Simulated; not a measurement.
**TiAl2: density, localisation and related maps**

Input file:

```
crystal:
  lattice:
    - [-1.9676997189, 1.9676997189, 12.0534460164]
    - [1.9676997189, -1.9676997189, 12.0534460164]
    - [1.9676997189, 1.9676997189, -12.0534460164]
  atoms:
    - { symbol: Ti, position: [0.672010253, 0.172010253, 0.5] }
    - { symbol: Ti, position: [0.922010253, 0.922010253, 0.0] }
    - { symbol: Ti, position: [0.827989747, 0.327989747, 0.5] }
    - { symbol: Ti, position: [0.077989747, 0.077989747, 0.0] }
    - { symbol: Al, position: [0.4135357815, 0.4135357815, 0.0] }
    - { symbol: Al, position: [0.2501037194, 0.2501037194, 0.0] }
    - { symbol: Al, position: [0.7498962806, 0.7498962806, 0.0] }
    - { symbol: Al, position: [0.3364642185, 0.8364642185, 0.5] }
    - { symbol: Al, position: [0.1635357815, 0.6635357815, 0.5] }
    - { symbol: Al, position: [0.4998962806, 0.9998962806, 0.5] }
    - { symbol: Al, position: [0.0001037194, 0.5001037194, 0.5] }
    - { symbol: Al, position: [0.5864642185, 0.5864642185, 0.0] }
basis:
  ecutwfc: 420
kpoints:
  mp_grid: { grid: [12, 12, 12] }
hamiltonian:
  xc: pbesol
scf:
  occupations: { method: fermi_dirac, width: 0.15 }
output:
  forces: true
  stress: true
  eigenvalues: true
  write_density: true
  write_potential: true
  elf: true
  volumetric_format: npy
relax:
  adjacent_minimum: "off"
  f_tol: 0.001
  max_steps: 60
  cell: { stress_tol: 0.01 }
```

Command:

```sh
dft run input.yaml --threads 4 --pin off --max-ram 12288MiB --backend cpu --events-out ev --progress --plain --runs-dir out
```

Below, planes, directions and counts refer to the conventional cell (a = 3.94 Å, b = 3.94 Å, c = 24.14 Å, α = 90.00°, β = 90.00°, γ = 90.00°).

The fields are those of the run's last geometry, not of the input's.

Space group I4₁/amd; a cell that goes back to a database of computed crystals (as listed there, or changed since), not necessarily the ambient phase; computed without spin polarisation.

All numbers below come from an electronic-structure code, DFT PBEsol, scalar-relativistic, plane waves, PAW.

Core electrons are frozen (PAW), and the valence fields are smoothed inside the atomic spheres.

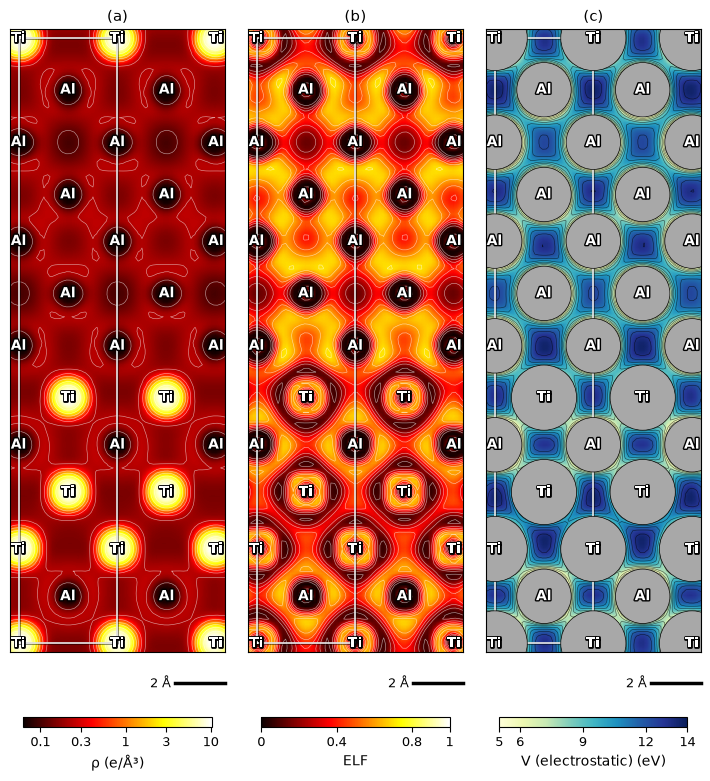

Figure 1. (a) valence pseudo-density; (b) ELF; (c) electrostatic potential energy of an electron on the (010) plane of the conventional cell. Grey discs cover the atomic cores in the potential map.

> Describe what can be read from this map.

- The section cuts through Ti and Al sites.
- Al–Al (2.71 Å): ρ at the midpoint is about 0.24 e/Å³; the ELF peaks at about 0.70 between the atoms.
- Ti–Al (2.72 Å): ρ is about 0.22 e/Å³ halfway; the ELF is about 0.30 at the midpoint.
- Ti–Ti (3.00 Å): ρ is about 0.19 e/Å³ halfway; the ELF is about 0.35 at the midpoint.
- Ti–Al (2.85 Å): ρ at the midpoint is about 0.21 e/Å³; the ELF is about 0.40 at the midpoint.
- Al–Al (2.87 Å): the density is about 0.22 e/Å³ at the midpoint; the ELF peaks at about 0.70 between the atoms.
- Between the atoms the lowest density in this plane is 0.1 e/Å³.
- The features right at Ti lie inside the PAW spheres, where the map follows smoothed inner orbitals and isn't to be read closely.
- Outside the cores the potential energy rises away from the atoms and is highest about 1.9 Å from the nearest atoms; its zero is arbitrary.

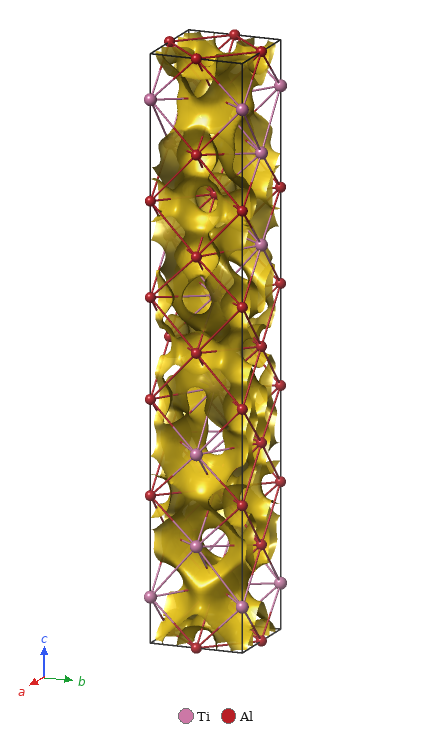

Figure 2. Isosurface of the ELF at 0.55 (yellow), seen slightly off an axis. Core shells and regions of very low density are left out. Sticks mark near contacts.

> Where are the electrons localised?

The ELF exceeds this value in one network that runs through the whole crystal, counted in one cell of 24 atoms. Any copies at cell faces, edges or corners count once.

> Does the calculation make it a metal, or give it a gap?

It is metallic or semimetallic at this level of theory: no gap opens.

Timing: a run of the PBEsol cell relaxation behind this (12 atoms in its input) took 2.2 min of wall time on 4 threads of Arm Neoverse V1, with a peak memory of 1.4 GiB. The host was shared, so the time is rough. The program was a development build.
